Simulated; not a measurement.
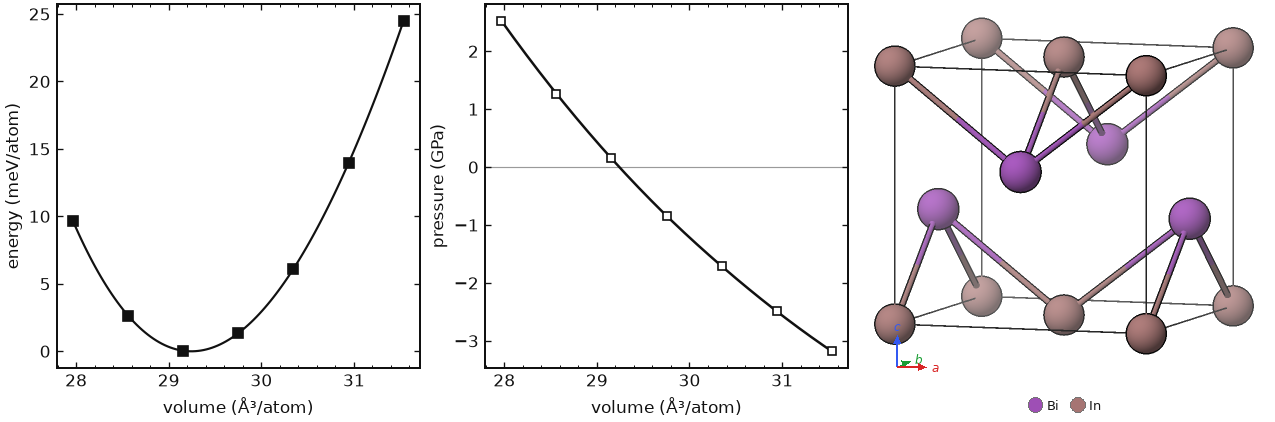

The plot gives the computed energy and pressure against volume for InBi, space group P4/nmm (No. 129). The conventional cell is drawn beside the plot.

Cell as given: a = 4.959 Å, b = 4.959 Å, c = 4.840 Å, α = 90.00°, β = 90.00°, γ = 90.00°; 4 atoms.

Calculation: plane-wave DFT, no spin polarisation; energies at scaled volumes of the given cell, shape and fractions fixed, counted from the fit's minimum, third-order Birch-Murnaghan fit. Level: PBEsol.

k mesh 6×6×6; occupations Fermi–Dirac; smearing width 0.05 eV; potentials built-in PAW; wave cutoff 420 eV; density cutoff 1680 eV.

> Give the fitted equation-of-state parameters.

A third-order Birch–Murnaghan fit gives V0 = 29.25 Å³/atom, B0 = 50.7 GPa and B′ = 4.9.

> What does the pressure do across the range?

It falls from 2.53 GPa at volume 27.97 Å³/atom to −3.18 GPa at 31.54 Å³/atom, and changes sign near 29.25 Å³/atom.

Limits of the calculation: spin-orbit coupling left out, heavy elements; the atomic fractions, and in a volume scan the shape, are frozen while scaling, which makes layered, chain and framework solids too stiff.

Cost: the PBEsol equation of state behind this (4 atoms in its input) took 25 s on 2 threads of Intel Xeon 6975P-C (Granite Rapids). The host was shared, so the time is rough. The program was a development build.
